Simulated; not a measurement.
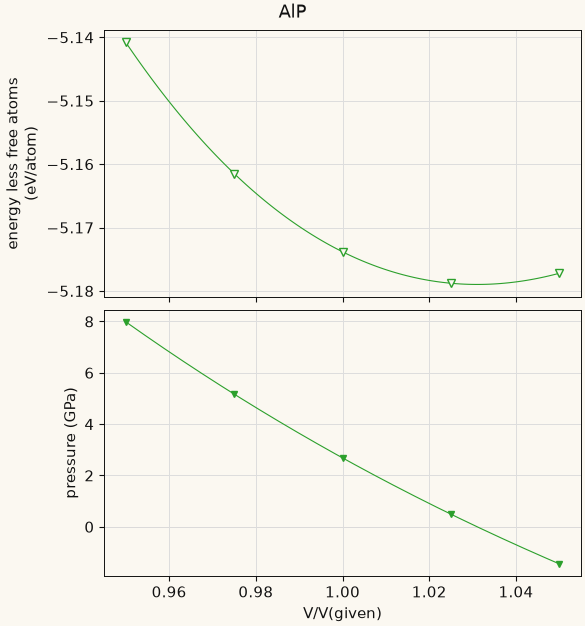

Plotted: energy less free atoms and pressure against V/V(given) for AlP, space group F-43m (No. 216).

Starting cell:
```
Al P
1.0
     0.00000    2.72550    2.72550
     2.72550    0.00000    2.72550
     2.72550    2.72550    0.00000
Al P
1 1
Direct
  0.00000 0.00000 0.00000
  0.75000 0.75000 0.75000
```

How it was computed, with an electronic-structure code: periodic Kohn-Sham DFT of a crystal at fixed atoms, scaled to the stated factor times the given cell; pressure positive in compression, energy less spherical unpolarised free atoms. Level: PBE.

- method: all-electron LAPW
- relativity: scalar
- k mesh: 12×12×12
- occupations: Fermi–Dirac
- smearing width: 0.03 eV
- basis error target: 0.5 (meV/atom)
- nucleus: Gaussian

V(given) is 20.25 Å³/atom.

Q: How stiff is the solid, and where is its volume at rest?

A: A third-order Birch–Murnaghan fit gives V0 = 20.87 Å³/atom, B0 = 82.8 GPa and B′ = 4.0.

Q: What does the pressure do across the range?

A: It falls from 7.985 GPa at V/V(given) 0.950 to −1.446 GPa at 1.050, and changes sign near 1.031.

Timing: 5 timed runs behind this (inputs of 2 atoms) took 13 to 20 s of wall time each (median 14 s), on one thread (processor not recorded). The program was a development build.
